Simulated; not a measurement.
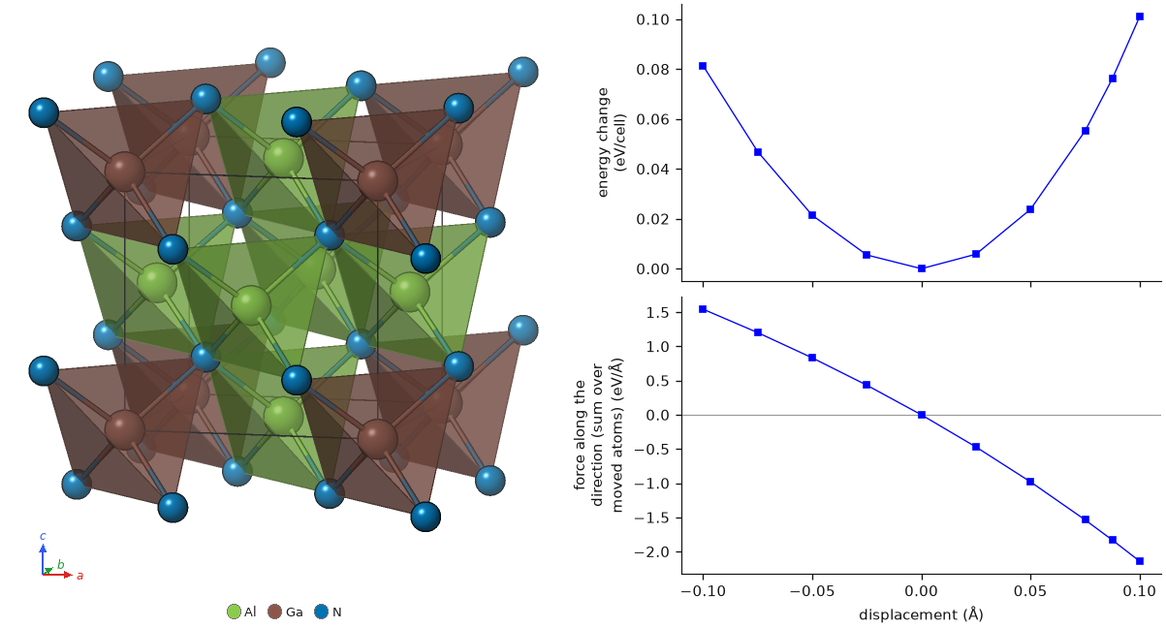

The plot gives the computed energy change and force along the direction (sum over moved atoms) against displacement for Al₃GaN₄, space group P-43m (No. 215). The cell is drawn beside the plot.

Structure:
```yaml
crystal:
  lattice:
    - [4.40699, 0.00000, 0.00000]
    - [0.00000, 4.40699, 0.00000]
    - [0.00000, 0.00000, 4.40699]
  atoms:
    - { symbol: Al, position: [0.50000, 0.50000, 0.00000] }
    - { symbol: Al, position: [0.50000, 0.00000, 0.50000] }
    - { symbol: Al, position: [0.00000, 0.50000, 0.50000] }
    - { symbol: Ga, position: [0.00000, 0.00000, 0.00000] }
    - { symbol: N, position: [0.74471, 0.74471, 0.25529] }
    - { symbol: N, position: [0.74471, 0.25529, 0.74471] }
    - { symbol: N, position: [0.25529, 0.74471, 0.74471] }
    - { symbol: N, position: [0.25529, 0.25529, 0.25529] }
```

Computed with an electronic-structure code: all atoms of one element of a crystal moved along a line, all else fixed, by plane-wave density functional theory with PAW datasets, free energies less that of the undisturbed cell; scalar-relativistic. Level: PBEsol, no spin polarisation.

- wave cutoff: 420 eV
- k mesh: 6×6×6
- occupations: Gaussian
- smearing width: 0.05 eV
- k shift: (0, 0, 0) (mesh steps)
- start: relaxed
- moved element: Ga
- direction: (0.5774, 0.5774, 0.5774) (Cartesian unit vector)

Q: Is the given structure stable along this path?

A: Yes: the energy rises on both sides of the starting structure, which is therefore a minimum along this path.

Q: How does the force along the direction (sum over moved atoms) vary with displacement?

A: It falls from 1.54 eV/Å at displacement −0.1000 Å to −2.14 eV/Å at 0.1000 Å, and changes sign near 0.000 Å.

The computed values:

```tsv
displacement (Å)	energy change (eV/cell)	force along the direction (sum over moved atoms) (eV/Å)
-0.1000	0.0813	1.54
-0.0750	0.0469	1.20
-0.0500	0.0214	0.83
-0.0250	0.0055	0.43
0.0000	0.0000	0.00
0.0250	0.0058	-0.47
0.0500	0.0238	-0.98
0.0750	0.0552	-1.54
0.0875	0.0762	-1.83
0.1000	0.1010	-2.14
```

Timing: 10 of the runs behind this (PBEsol single point; inputs of 8 atoms) took 4.4 to 6.6 s of wall time each (median 5.9 s), on 2 threads of Arm Neoverse V1 or Intel Xeon Platinum 8375C (Ice Lake). Launch command: `dft run input.yaml --threads 2 --pin off --max-ram 5120MiB --backend cpu --events-out ev --progress --plain --runs-dir out`. The hosts were shared with other jobs. The program was a development build.
